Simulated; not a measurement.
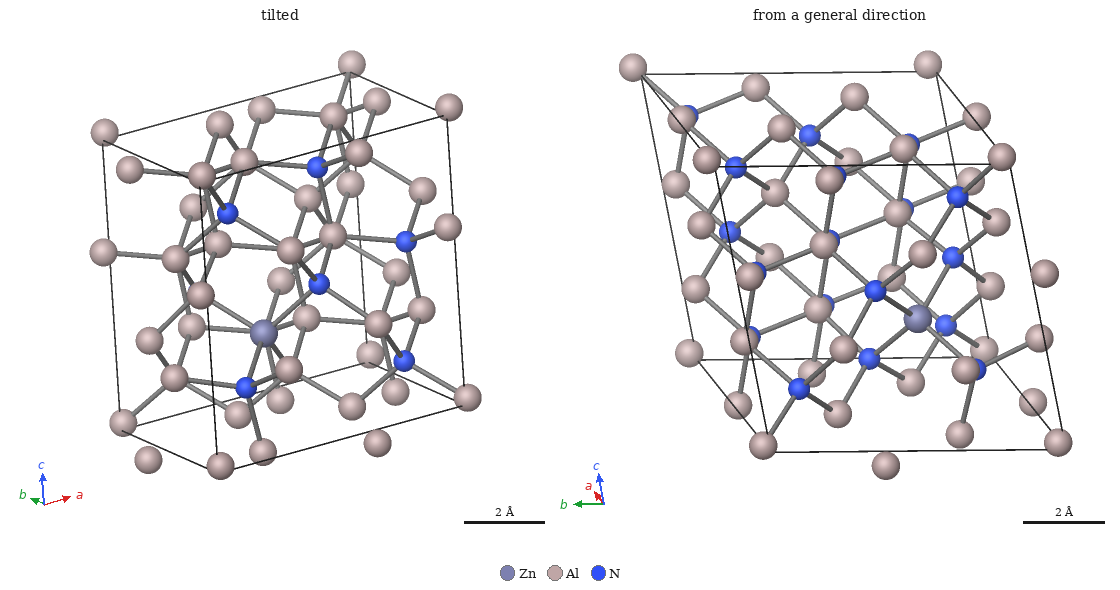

Crystal structure, ball-and-stick style, seen slightly off an axis and from a general direction. The supercell is outlined; an atom on or near a face, edge or corner is repeated at each equivalent position. The host is AlN, in a cell of 36 sites, and the cell carries a charge of -1.

Where does the cell differ from the host, and how?

Zinc on an aluminium site (a substitutional impurity). It is bonded to four N in a tetrahedral arrangement at about 2.0 Å.

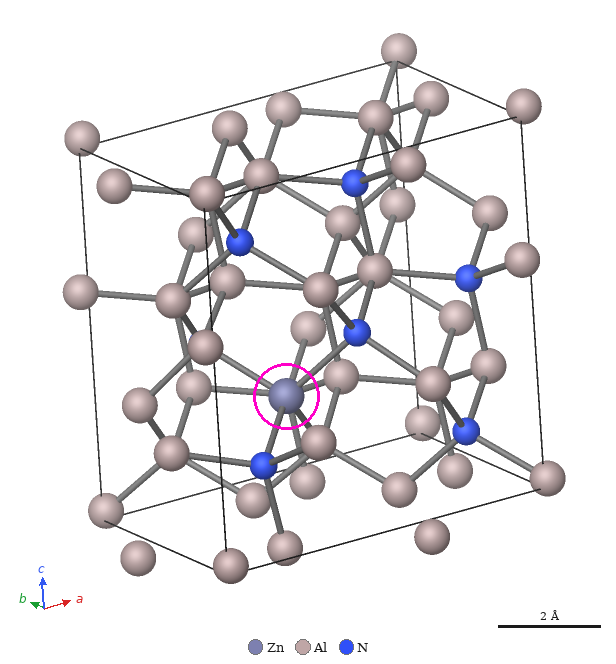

The same cell with a ring at the defect's site.

The atoms were relaxed in the host's cell with the program, DFT PBEsol, scalar-relativistic, plane waves, PAW.

Cost: a run of the PBEsol relaxation behind this (36 atoms in its input) took 8.1 s on 8 threads of Arm Neoverse V2, with a peak memory of 0.77 GiB. The machine was shared with other jobs. The program was a development build.
